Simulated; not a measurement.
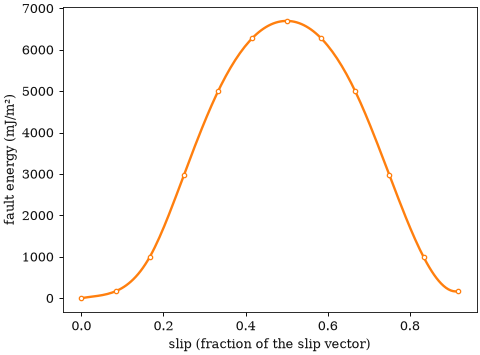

Plotted: fault energy against slip for WC, space group Fm-3m (No. 225).

Starting cell:
```xyz
8
Lattice="-2.1900 -2.1900 0.0000 2.1900 -2.1900 0.0000 0.0000 0.0000 8.7600" Properties=species:S:1:pos:R:3 pbc="T T T"
W     0.0000   -2.1900    1.0950
W     0.0000    0.0000    3.2850
W     0.0000   -2.1900    5.4750
W     0.0000    0.0000    7.6650
C     0.0000    0.0000    1.0950
C     0.0000   -2.1900    3.2850
C     0.0000    0.0000    5.4750
C     0.0000   -2.1900    7.6650
```

Method: rigid slide of a crystal across a plane by tilting cell vector c, one fault a cell, unrelaxed, by plane-wave density functional theory with PAW datasets, free energies less that of the undisturbed cell; scalar-relativistic. Level: PBE, no spin polarisation.

wave cutoff 420 eV; k mesh 19×19×7; occupations Gaussian; smearing width 0.15 eV; k shift (0, 0, 0) (mesh steps); start relaxed; height of the cut 0 (fraction of cell vector c); slip vector (1, -1) (multiples of cell vectors a and b).

The points at slip 0.5833, 0.6667, 0.75, 0.8333 and 0.9167 follow from computed ones by symmetry.

From this curve and the settings, what does the calculation give for the shear traction at the same points?

The shear traction goes from 0 GPa at slip 0.0000 to −10 GPa at 0.9167, not monotonically, with a high of 62 GPa at 0.2500 and a low of −62 GPa at 0.7500.

```
slip (fraction of the slip vector)  shear traction (GPa)
                            0.0000                     0
                            0.0833                    10
                            0.1667                    40
                            0.2500                    62
                            0.3333                    46
                            0.4167                    23
                            0.5000                     0
                            0.5833                   -23
                            0.6667                   -46
                            0.7500                   -62
                            0.8333                   -40
                            0.9167                   -10
```

Limits of the calculation: atoms far too close at some points of the scan.

Timing: 7 of the runs behind this (PBE single point; inputs of 8 atoms) took 19 to 90 s of wall time each (median 62 s), on 2 threads of Arm Neoverse V1. Launch command: `dft run input.yaml --threads 2 --pin off --max-ram 5120MiB --backend cpu --events-out ev --progress --plain --runs-dir out`. The hosts were shared, and the program was a development build.
